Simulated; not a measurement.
**Al$_{3}$GaN$_{4}$: a changed input and its effect**

System: Al$_{3}$GaN$_{4}$ (P-43m, 8 atoms in the cell).
Method of run A: DFT PBE, scalar-relativistic, plane waves, PAW, no spin polarisation.

The structure derives from a Materials Project entry. Text and figures count atoms from 1; the logs count them from 0 in places.

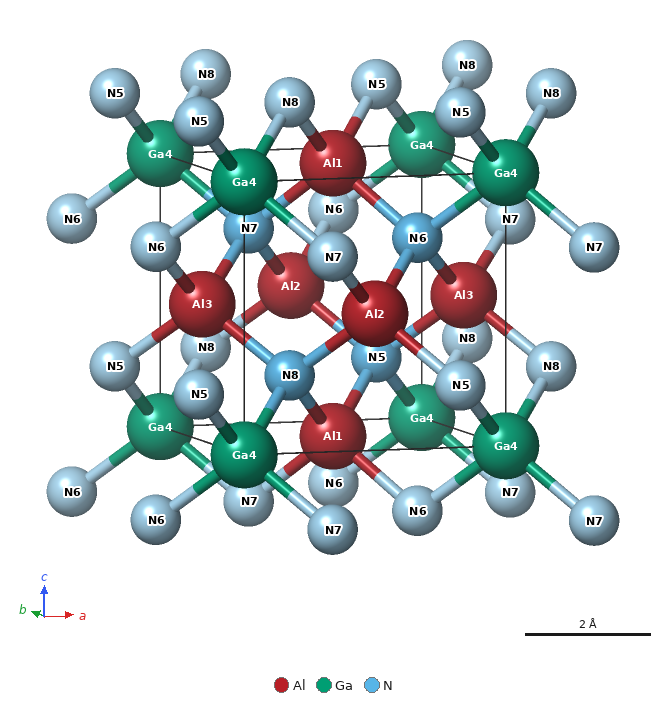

Figure 1. The structure (ball-and-stick view of the cell of the calculation, seen slightly off an axis; neighbours outside the cell are drawn fainter; atoms are numbered from 1 in the order of the input). Near neighbours in the crystal (not all of them lie inside the picture): Al has 4 N at 1.89 Å; Ga has 4 N at 1.95 Å; N has 3 Al at 1.89 Å and 1 Ga at 1.95 Å.

**Input file, run A**
```yaml
crystal:
  lattice:
    - [4.40143853, 0.0, 0.0]
    - [0.0, 4.40143853, 0.0]
    - [0.0, 0.0, 4.40143853]
  atoms:
    - { symbol: Al, position: [0.5, 0.5, 0.0] }
    - { symbol: Al, position: [0.5, 0.0, 0.5] }
    - { symbol: Al, position: [0.0, 0.5, 0.5] }
    - { symbol: Ga, position: [0.0, 0.0, 0.0] }
    - { symbol: "N", position: [0.74416343, 0.74416343, 0.25583657] }
    - { symbol: "N", position: [0.74416343, 0.25583657, 0.74416343] }
    - { symbol: "N", position: [0.25583657, 0.74416343, 0.74416343] }
    - { symbol: "N", position: [0.25583657, 0.25583657, 0.25583657] }
basis:
  ecutwfc: 500
  fft_grid_basis: typed
kpoints:
  mp_grid: { grid: [6, 6, 6] }
hamiltonian:
  xc: pbe
  pseudopotentials: { kind: paw }
scf:
  occupations: { method: gaussian, width: 0.05 }
output:
  forces: true
  stress: true
  eigenvalues: true
  bader: true
  write_density: true
  volumetric_format: npy
  elf: true
```

Command:
```bash
dft run input.yaml --threads 2 --pin off --max-ram 4096MiB --backend cpu --events-out ev --progress --plain --runs-dir out
```

Hardware: 2 threads of Arm Neoverse N1, 98 GiB of memory available, shared host.

**Output, shortened to warnings, some set-up lines, iterations and results (run A)**
```
Basis set: ecut = 500 eV, 2109 PW (Γ), exchange–correlation on 72×72×72 points (8 copies of the dense FFT grid, shifted against one another)
Symmetry: 24 space group operations
k-points: 20 of 216 (time reversal used)
Initial density: superposition of atomic densities (neutral atoms: chi_scale 0, normalization atom), corrected by the library's trained network
[...]
SCF iter   1: F=—  HF=-6940.518971 eV  |F-HF|=—  |Δ(HF+E_count)|=         —  Δρ=1.18e-3  dr2=7.70e-4  ethr=1.77e-3  ⟨swp⟩=7.3  Hψ=2888  notcnv=0
SCF iter   2: F=—  HF=-6940.519178 eV  |F-HF|=—  |Δ(HF+E_count)|=   2.07e-4  Δρ=5.53e-4  dr2=1.64e-4  ethr=1.83e-6  ⟨swp⟩=2.0  Hψ=1113  notcnv=0
SCF iter   3: F=—  HF=-6940.519284 eV  |F-HF|=—  |Δ(HF+E_count)|=   1.06e-4  Δρ=1.44e-4  dr2=1.26e-5  ethr=3.91e-7  ⟨swp⟩=2.1  Hψ=763  notcnv=0
SCF iter   4: F=—  HF=-6940.519295 eV  |F-HF|=—  |Δ(HF+E_count)|=   1.16e-5  Δρ=3.88e-5  dr2=8.87e-7  ethr=3.00e-8  ⟨swp⟩=2.0  Hψ=765  notcnv=0
SCF iter   5: F=—  HF=-6940.519295 eV  |F-HF|=—  |Δ(HF+E_count)|=   3.54e-7  Δρ=1.20e-5  dr2=1.09e-7  ethr=2.11e-9  ⟨swp⟩=2.1  Hψ=822  notcnv=0
SCF iter   6: F=-6940.519295 eV  HF=-6940.519295 eV  |F-HF|=5.17e-9  |Δ(HF+E_count)|=   5.53e-9  Δρ=3.27e-6  dr2=4.32e-9  ethr=2.38e-10  ⟨swp⟩=8.5  Hψ=2430  notcnv=0
SCF 1 converged in 6 iterations: F = -6940.519295 eV  dr2 = 4.32e-9
SCF converged after 6 iterations
Free energy (F): -6940.519295 eV
Harris-Foulkes:  -6940.519295 eV  (|F-HF|=5.17e-9)
Internal energy: -6940.519295 eV  (E = F + TS)
E sigma→0 (E₀):  -6940.519295 eV
Fermi energy:    9.388957 eV
--- Per-component energies (eV) ---
  E_band       = 27.815278
  E_kinetic    = 725.255988
  E_local      = -3064.138413  (includes V_loc(G=0)·N_el)
  E_nonlocal   = 641.633604
  E_hartree    = 1345.406002
  E_xc         = -434.280988
  E_vxc        = -457.991224  (∫ρ·V_xc dr)
  E_paw        = -3906.238987  (= ΣΔE_a)
  E_vpaw       = -507.756479  (= ΣTr[D̂ρ^β])
  E_aug_tail   = 0.000039  (compensation charges beyond the density's cutoff)
  E_ewald      = -2248.156541
  E_smearing   = -0.000000  (= −TS)
  E_closure    = 0.000000  (closes the sum)
  Σ components = -6940.519295   (vs F -6940.519295, Δ=0.00e0)
--- Forces (eV/Å), atoms counted from 1 ---
  atom   1  Al    -0.00000000     0.00000000     0.00000000
  atom   2  Al    -0.00000000     0.00000000     0.00000000
  atom   3  Al    -0.00000000     0.00000000     0.00000000
  atom   4  Ga    -0.00000000     0.00000000     0.00000000
  atom   5  N     -0.01209875    -0.01209875     0.01209875
  atom   6  N     -0.01209875     0.01209875    -0.01209875
  atom   7  N      0.01209875    -0.01209875    -0.01209875
  atom   8  N      0.01209875     0.01209875     0.01209875
  max |Σ_I F_I| component: 1.42e-16 eV/Å
--- Stress (GPa, compression-positive) ---
        4.987540      -0.000000       0.000000
       -0.000000       4.987540      -0.000000
        0.000000      -0.000000       4.987540
  P = ⅓ Tr σ = 4.9875 GPa (49.875 kbar)
--- Bader charges: 8 sites ---
  site symbol  charge [e]  shift [e]
     0     Al      2.4295     0.0013
     1     Al      2.4295     0.0013
     2     Al      2.4295     0.0013
     3     Ga      1.5287     0.0116
     4      N     -2.2043     0.0019
     5      N     -2.2043     0.0019
     6      N     -2.2043     0.0019
     7      N     -2.2043     0.0019
  estimated error of the sums over rays = 4.5e-4 e
```

Run B used a changed input.

**The two runs side by side**

| quantity | run A | run B |
| --- | --- | --- |
| outcome | converged | converged |
| free energy per atom (eV) | −867.5649 | −870.2105 |
| gap on the mesh (eV) | 3.46 | 4.01 |
| pressure (GPa) | 4.99 | −0.03 |
| largest force (eV/Å) | 0.021 | 0.058 |
| SCF iterations | 6 | 7 |
| irreducible k-points | 20 | 20 |
| plane waves at Γ | 2109 | 2109 |
| wall time (shared host) | 95 s | 95 s |

Which change of the input explains these differences?

The change (lines with − go, lines with + come):
```diff
-  xc: pbe
+  xc: r2scan
-  elf: true
```

The total energies belong to different methods, so their difference says nothing on which is more stable or more accurate. The gap on the mesh goes from 3.46 to 4.01 eV. The pressure goes from 4.99 to −0.03 GPa. The largest force goes from 0.021 to 0.058 eV/Å. The functional changes from PBE to r2SCAN. The SCF takes 7 iterations against 6.

**Output, shortened to warnings, some set-up lines, iterations and results (run B)**
```
Basis set: ecut = 500 eV, 2109 PW (Γ), exchange–correlation on 144×144×144 points (64 copies of the dense FFT grid, shifted against one another)
Symmetry: 24 space group operations
k-points: 20 of 216 (time reversal used)
Initial density: superposition of atomic densities (neutral atoms: chi_scale 0, normalization atom), corrected by the library's trained network
[...]
SCF iter   1: F=—  HF=-6961.442403 eV  |F-HF|=—  |Δ(HF+E_count)|=         —  Δρ=8.35e-3  dr2=4.60e-2  dr2_τ=5.60e-1  ethr=1.77e-3  ⟨swp⟩=7.5  Hψ=2973  notcnv=0
SCF iter   2: F=—  HF=-6961.687116 eV  |F-HF|=—  |Δ(HF+E_count)|=   2.45e-1  Δρ=5.15e-3  dr2=1.80e-2  dr2_τ=3.61e-4  ethr=1.10e-4  ⟨swp⟩=2.3  Hψ=1258  notcnv=0  defer=73
SCF iter   3: F=—  HF=-6961.685094 eV  |F-HF|=—  |Δ(HF+E_count)|=   2.02e-3  Δρ=2.54e-3  dr2=2.60e-3  dr2_τ=2.89e-4  ethr=4.29e-5  ⟨swp⟩=2.0  Hψ=948  notcnv=0  defer=53
SCF iter   4: F=—  HF=-6961.684247 eV  |F-HF|=—  |Δ(HF+E_count)|=   8.47e-4  Δρ=4.07e-4  dr2=8.36e-5  dr2_τ=3.44e-5  ethr=6.20e-6  ⟨swp⟩=2.2  Hψ=924  notcnv=0  defer=53
SCF iter   5: F=—  HF=-6961.684268 eV  |F-HF|=—  |Δ(HF+E_count)|=   2.03e-5  Δρ=1.27e-4  dr2=1.32e-5  dr2_τ=5.09e-7  ethr=1.99e-7  ⟨swp⟩=2.8  Hψ=938  notcnv=0  defer=53
SCF iter   6: F=—  HF=-6961.684271 eV  |F-HF|=—  |Δ(HF+E_count)|=   3.03e-6  Δρ=5.15e-5  dr2=1.97e-6  dr2_τ=1.31e-7  ethr=3.15e-8  ⟨swp⟩=2.0  Hψ=917  notcnv=0  defer=53
SCF iter   7: F=-6961.684271 eV  HF=-6961.684271 eV  |F-HF|=1.48e-8  |Δ(HF+E_count)|=   2.16e-7  Δρ=5.90e-6  dr2=2.32e-8  dr2_τ=1.97e-9  ethr=2.38e-10  ⟨swp⟩=8.8  Hψ=2568  …
SCF 1 converged in 7 iterations: F = -6961.684271 eV  dr2 = 2.32e-8
SCF converged after 7 iterations
Free energy (F): -6961.684271 eV
Harris-Foulkes:  -6961.684271 eV  (|F-HF|=1.48e-8)
Internal energy: -6961.684271 eV  (E = F + TS)
E sigma→0 (E₀):  -6961.684271 eV
Fermi energy:    9.402865 eV
--- Per-component energies (eV) ---
  E_band       = 5.705357
  E_kinetic    = 728.451658
  E_local      = -3069.556585  (includes V_loc(G=0)·N_el)
  E_nonlocal   = 639.292538
  E_hartree    = 1352.092522
  E_xc         = -418.262557
  E_vxc        = -501.003468  (∫ρ·V_xc dr)
  E_paw        = -3944.593691  (= ΣΔE_a)
  E_vpaw       = -522.700842  (= ΣTr[D̂ρ^β])
  E_aug_tail   = 0.000038  (compensation charges beyond the density's cutoff)
  E_vtau       = 27.036431  (kinetic-family band-sum trace: ∫τ·v_τ [+ j·A + Jᵃ·Aᵃ] dr)
  E_ewald      = -2248.156541
  E_core_change = -0.951652  (= ΣΔE_core)
  E_smearing   = -0.000000  (= −TS)
  E_closure    = 0.000000  (closes the sum)
  Σ components = -6961.684271   (vs F -6961.684271, Δ=0.00e0)
--- Forces (eV/Å), atoms counted from 1 ---
  atom   1  Al    -0.00000000     0.00000000     0.00000000
  atom   2  Al    -0.00000000     0.00000000     0.00000000
  atom   3  Al    -0.00000000    -0.00000000     0.00000000
  atom   4  Ga    -0.00000000     0.00000000     0.00000000
  atom   5  N      0.03334700     0.03334700    -0.03334700
  atom   6  N      0.03334700    -0.03334700     0.03334700
  atom   7  N     -0.03334700     0.03334700     0.03334700
  atom   8  N     -0.03334700    -0.03334700    -0.03334700
  max |Σ_I F_I| component: 6.25e-17 eV/Å
--- Stress (GPa, compression-positive) ---
       -0.030122       0.000000       0.000000
        0.000000      -0.030122      -0.000000
        0.000000      -0.000000      -0.030122
  P = ⅓ Tr σ = -0.0301 GPa (-0.301 kbar)
--- Bader charges: 8 sites ---
  site symbol  charge [e]  shift [e]
     0     Al      2.4799     0.0014
     1     Al      2.4799     0.0014
     2     Al      2.4799     0.0014
     3     Ga      1.6130     0.0126
     4      N     -2.2632     0.0021
     5      N     -2.2632     0.0021
     6      N     -2.2632     0.0021
     7      N     -2.2632     0.0021
  estimated error of the sums over rays = 4.5e-4 e
```
